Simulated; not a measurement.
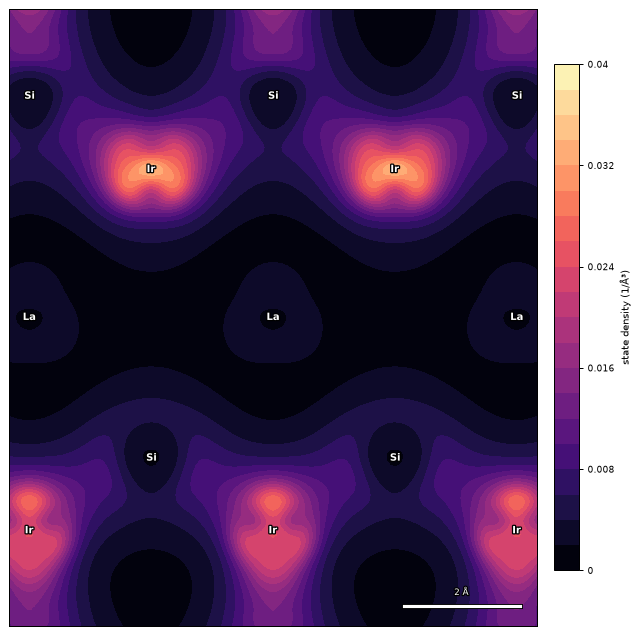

The picture shows: LaSi$_{2}$Ir$_{2}$. Density of the Kohn–Sham states from −6.6 to −4.4 eV about the Fermi level (the lower third of the occupied valence band), scaled to one electron a cell: a map on the (010) plane of the conventional cell.

Space group P4/nmm. Spin-orbit coupling, left out here, splits and shifts the levels of such heavy elements, by tenths of an eV up to several eV. The cell comes from a database of computed structures, not from a measurement.

Theory: DFT PBE, scalar-relativistic, plane waves, PAW.

Core electrons are frozen (PAW), so the fields are smoothed inside the atomic spheres.

**What is the character of these states?**

Löwdin projections on the PAW files' atomic orbitals give Ir 5d (50 %) and Si 3p (35 %).
In space (atomic cells sized by Bader volumes) the density divides as Ir about 65 %, Si about 25 % and La about 10 %.

Of two timed runs behind this (inputs of 10 atoms), the shorter took 44 s of wall time and the longer 2.1 min, on 2 threads of Arm Neoverse N1. The hosts were shared, so the times are rough. The program was a development build.
